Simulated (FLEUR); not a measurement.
# RbAu: 5 runs along one coordinate

System: RbAu (2 atoms in the cell).
Method: Kohn-Sham DFT of a periodic cell, r2SCAN, all-electron, no spin polarisation (FLEUR MaX-R8.1 (later development tree)).

The 5 runs differ only in the geometry, by an even scaling of the cell at fixed fractional positions. The structure derives from an entry of the Crystallography Open Database.

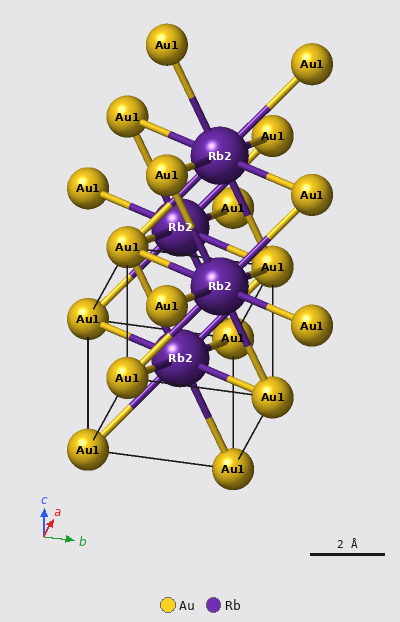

Figure 1. The structure of run 3 (ball-and-stick view of the cell of the calculation, repeated 2 × 1 × 2, seen at an oblique angle; atoms are numbered from 1 in the order of the input).

### Input of run 3
```
<?xml version="1.0" encoding="UTF-8" standalone="no"?>
<fleurInput fleurInputVersion="0.39">
   <comment>
      RbAu                                                                                                
   </comment>
   <calculationSetup>
      <cutoffs Kmax="4.1" Gmax="12.7" GmaxXC="12.7" numbands="0"/>
      <scfLoop itmax="80" minDistance="0.0001" maxIterBroyd="30" imix="Anderson" alpha="0.05" precondParam="0.0" spinf="2.0" sdNocoIR="T"/>
      <coreElectrons ctail="F" frcor="F" kcrel="0" coretail_lmax="0"/>
      <xcFunctional name="LibXC" relativisticCorrections="F">
         <LibXCName exchange="mgga_x_r2scan" correlation="mgga_c_r2scan"/>
         <AuxGGA exchange="117" correlation="130"/>
      </xcFunctional>
      <magnetism jspins="1"/>
      <soc l_soc="F" theta="0.0" phi="0.0" spav="F"/>
      <expertModes spex="0" secvar="F"/>
      <geometryOptimization l_f="F" forcealpha="1.0" forcemix="BFGS" epsdisp="0.00001" epsforce="0.00001"/>
      <ldaU l_linMix="F" mixParam="0.05" spinf="1.0"/>
   </calculationSetup>
   <cell>
      <bzIntegration valenceElectrons="28.0" mode="hist" fermiSmearingEnergy="0.00183747">
         <kPointListSelection listName="default-1"/>
         <!-- k-points included here -->
         <xi:include xmlns:xi="http://www.w3.org/2001/XInclude" href="kpts.xml"> </xi:include>
      </bzIntegration>
      <!-- symmetry operations included here -->
      <xi:include xmlns:xi="http://www.w3.org/2001/XInclude" href="sym.xml"> </xi:include>
      <bulkLattice scale="1.0000000000">
         <bravaisMatrix>
            <row-1>    7.7440976586107997     0.0000000000000000     0.0000000000000000</row-1>
            <row-2>    0.0000000000000000     7.7440976586107997     0.0000000000000000</row-2>
            <row-3>    0.0000000000000000     0.0000000000000000     7.7440976586107997</row-3>
         </bravaisMatrix>
      </bulkLattice>
   </cell>
   <atomSpecies>
      <species name="Gold (Au)" element="Au" atomicNumber="79">
         <mtSphere radius="2.66" gridPoints="879" logIncrement="0.015"/>
         <atomicCutoffs lmax="10" lnonsphr="10"/>
         <electronConfig flipSpins="F">
            <coreConfig>(1s1/2) (2s1/2) (2p1/2) (2p3/2) (3s1/2) (3p1/2) (3p3/2) (4s1/2) (3d3/2) (3d5/2) (4p1/2) (4p3/2) (4d3/2) (4d5/2) (4f5/2) (4f7/2)</coreConfig>
            <valenceConfig>(5s1/2) (5p1/2) (5p3/2) (6s1/2) (5d3/2) (5d5/2)</valenceConfig>
            <stateOccupation state="(6s1/2)" spinUp="0.500000" spinDown="0.500000"/>
         </electronConfig>
         <energyParameters s="6" p="6" d="5" f="5"/>
         <lo type="SCLO" l="0" n="5" eDeriv="0"/>
         <lo type="SCLO" l="1" n="5" eDeriv="0"/>
         <lo type="SCLO" l="1" n="5" eDeriv="1"/>
         <lo type="SCLO" l="2" n="5" eDeriv="2"/>
         <lo type="SCLO" l="3" n="5" eDeriv="2"/>
      </species>
      <species name="Rubidium (Rb)" element="Rb" atomicNumber="37">
         <mtSphere radius="2.66" gridPoints="879" logIncrement="0.014"/>
         <atomicCutoffs lmax="10" lnonsphr="10"/>
         <electronConfig flipSpins="F">
            <coreConfig>(1s1/2) (2s1/2) (2p1/2) (2p3/2) (3s1/2) (3p1/2) (3p3/2) (3d3/2) (3d5/2)</coreConfig>
            <valenceConfig>(4s1/2) (4p1/2) (4p3/2) (5s1/2)</valenceConfig>
            <stateOccupation state="(5s1/2)" spinUp="0.500000" spinDown="0.500000"/>
         </electronConfig>
         <energyParameters s="5" p="4" d="4" f="4"/>
         <lo type="SCLO" l="0" n="4" eDeriv="0"/>
         <lo type="HELO" l="1" n="5" eDeriv="0"/>
         <lo type="HELO" l="1" n="5" eDeriv="1"/>
         <lo type="SCLO" l="2" n="4" eDeriv="2"/>
         <lo type="SCLO" l="3" n="4" eDeriv="2"/>
      </species>
   </atomSpecies>
   <atomGroups>
      <atomGroup species="Gold (Au)">
         <relPos label="                   1">.0000000000 .0000000000 .0000000000</relPos>
         <force calculate="T" relaxXYZ="TTT"/>
      </atomGroup>
      <atomGroup species="Rubidium (Rb)">
         <relPos label="                   2">1.000/2.000 1.000/2.000 1.000/2.000</relPos>
         <force calculate="T" relaxXYZ="TTT"/>
      </atomGroup>
   </atomGroups>
   <output dos="F" band="F" slice="F">
      <checks vchk="F" cdinf="F"/>
      <bandDOS minEnergy="-.5*Htr" maxEnergy="0.5*Htr" sigma="0.015" storeEVData="T"/>
      <vacuumDOS vacdos="F" integ="F" star="F" nstars="0" locx1="0.0" locy1="0.0" locx2="0.0" locy2="0.0" nstm="0" tworkf="0.0"/>
      <unfoldingBand unfoldBand="F" supercellX="1" supercellY="1" supercellZ="1"/>
      <plotting iplot="0" polar="F">
         <plot TwoD="T" vec1="  1.0  0.0  0.0" vec2="  0.0  1.0  0.0" vec3="  0.0  0.0  1.0" zero="  0.0  0.0  0.0" file="plot"/>
      </plotting>
      <chargeDensitySlicing numkpt="0" minEigenval="0.0" maxEigenval="0.0" nnne="0" pallst="F"/>
      <specialOutput eonly="F"/>
      <moessbauerParams electricFieldGradient="T" isomerShift="T" coreHyperfine="T" valenceHyperfine="T"/>
      <magneticCircularDichroism mcd="F" energyLo="-10.0" energyUp="0.0"/>
   </output>
  <!-- We include the file relax.xml here to enable relaxations (see documentation) -->
  <xi:include xmlns:xi="http://www.w3.org/2001/XInclude" href="relax.xml"> <xi:fallback/> </xi:include>
</fleurInput>
```

Command:
```bash
inpgen -f crystal.txt -profile fastHighL; fleur_MPI
```

Run 2 has the same physical settings and fractional positions; its lattice vectors (Å) are:
```
   4.042615    0.000000    0.000000
   0.000000    4.042615    0.000000
   0.000000    0.000000    4.042615
```

### Results, with one run withheld

```tsv
run	volume per atom (Å³)	free energy per atom, from the lowest run given (meV)	gap on the mesh (eV)
1	32.345	7.19	1.30
2	33.034	?	?
3	34.410	0.00	1.33
4	35.786	1.61	1.38
5	36.475	4.25	1.40
```

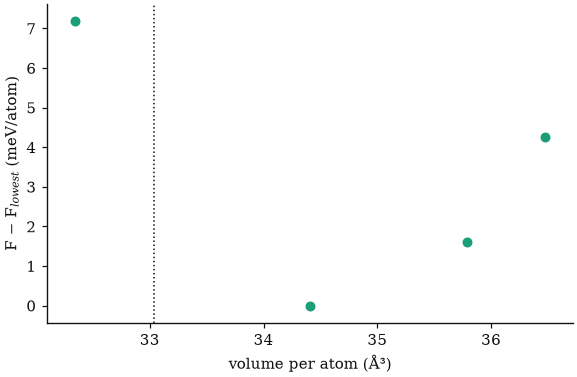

Figure 2. Free energy per atom of the runs given; the dotted line marks run 2.

Fit the runs given and predict run 2.

A quadratic polynomial in V^(−2/3) (the Birch–Murnaghan form), fitted to the 4 runs given, misses them by at most 0.09 meV per atom. With x = V^(−2/3) − 0.09401 Å⁻², it reads F = −0.070581 − 160.85 x + 3.9543e+05 x² (meV per atom). At run 2 it gives 3.28 meV per atom, and the run itself gives 2.99. The fit has its minimum at 34.580 Å³ per atom, where V d²F/dV² gives 14.5 GPa: the bulk modulus at this level, since symmetry fixes the shape and the positions. The gap on the mesh goes, without turning, from 1.30 eV in run 1 to 1.40 eV in run 5; run 2 has 1.31 eV. These are gaps of this functional on this mesh, which can miss the band edges; they aren't the measured gap.

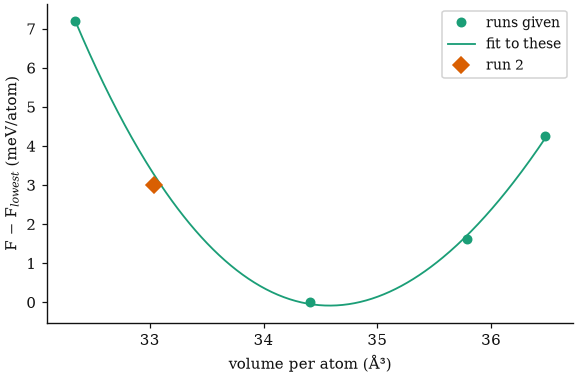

Figure 3. The fit and the withheld run.

### End of the output (run 2)
```
[...]
The functional 'Perdew, Burke & Ernzerhof' is a correlation functional, it belongs to the 'GGA' family and is defined in the reference(s):
[1] J. P. Perdew, K. Burke, and M. Ernzerhof.,  Phys. Rev. Lett. 77, 3865 (1996)
[2] J. P. Perdew, K. Burke, and M. Ernzerhof.,  Phys. Rev. Lett. 78, 1396 (1997)
 Using same functional for VXC and EXC

 Iteration:    13   Distance:       0.00128011 me/bohr^3
The functional 'Hammer, Hansen, and Norskov' is an exchange functional, it belongs to the 'GGA' family and is defined in the reference(s):
[1] B. Hammer, L. B. Hansen, and J. K. Nørskov.,  Phys. Rev. B 59, 7413 (1999)
The functional 'Perdew, Burke & Ernzerhof' is a correlation functional, it belongs to the 'GGA' family and is defined in the reference(s):
[1] J. P. Perdew, K. Burke, and M. Ernzerhof.,  Phys. Rev. Lett. 77, 3865 (1996)
[2] J. P. Perdew, K. Burke, and M. Ernzerhof.,  Phys. Rev. Lett. 78, 1396 (1997)
 Using same functional for VXC and EXC

 Iteration:    14   Distance:       0.00016433 me/bohr^3
The functional 'Hammer, Hansen, and Norskov' is an exchange functional, it belongs to the 'GGA' family and is defined in the reference(s):
[1] B. Hammer, L. B. Hansen, and J. K. Nørskov.,  Phys. Rev. B 59, 7413 (1999)
The functional 'Perdew, Burke & Ernzerhof' is a correlation functional, it belongs to the 'GGA' family and is defined in the reference(s):
[1] J. P. Perdew, K. Burke, and M. Ernzerhof.,  Phys. Rev. Lett. 77, 3865 (1996)
[2] J. P. Perdew, K. Burke, and M. Ernzerhof.,  Phys. Rev. Lett. 78, 1396 (1997)
 Using same functional for VXC and EXC

 Iteration:    15   Distance:       0.00021915 me/bohr^3
The functional 'Hammer, Hansen, and Norskov' is an exchange functional, it belongs to the 'GGA' family and is defined in the reference(s):
[1] B. Hammer, L. B. Hansen, and J. K. Nørskov.,  Phys. Rev. B 59, 7413 (1999)
The functional 'Perdew, Burke & Ernzerhof' is a correlation functional, it belongs to the 'GGA' family and is defined in the reference(s):
[1] J. P. Perdew, K. Burke, and M. Ernzerhof.,  Phys. Rev. Lett. 77, 3865 (1996)
[2] J. P. Perdew, K. Burke, and M. Ernzerhof.,  Phys. Rev. Lett. 78, 1396 (1997)
 Using same functional for VXC and EXC

 Iteration:    16   Distance:       0.00002294 me/bohr^3

 ********************************************************************
 Run finished successfully
 Stop message:
   all done
 ********************************************************************
```

Notes: Spin–orbit coupling is left out, which matters for Au.

Run times: 5 timed runs behind this (r2SCAN equation of state; inputs of 2 atoms) needed 52 to 71 s of wall time each (median 67 s), on one thread of Arm Neoverse V2. The hosts were shared with other jobs.
